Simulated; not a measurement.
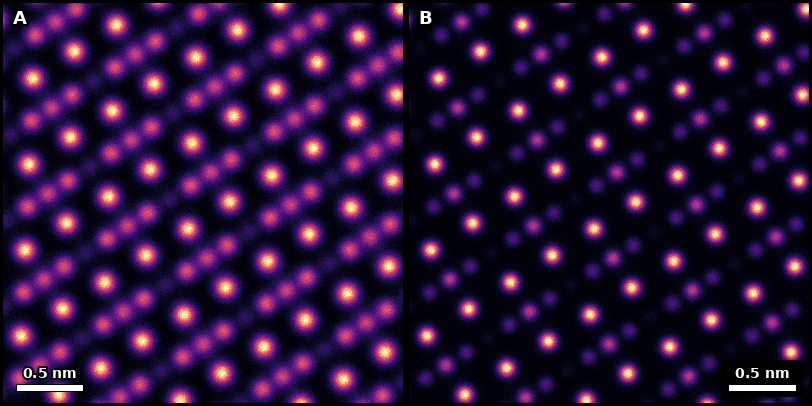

Two simulated images of the same area of Cs₂NaYCl₆ (Fm-3m, No. 225) along [110], with a probe of 0.95 Å. One is incoherent Z contrast (Z^1.7 per atom), the other the projected potential of neutral atoms blurred by the probe (iDPC-like, thin sample). Brightness is counted from the darkest point of the image. Shot noise was added. Model: the geometry relaxed with the program, DFT, PAW plane waves, r2scan.

Which panel is which, and how can one tell?

B is the Z-contrast image and A the potential image. The columns of 1 Na per repeat reach about 5 % of the brightest peak (1 Cs + 1 Cl) in B but about 16 % in A, mainly since the potential grows much more slowly with atomic number. The Na columns show clearly in A alone.

The run behind this (10 atoms in its input) took 90 s (wall time) on 2 threads of Arm Neoverse V1. The host was shared, and the program was a development build.
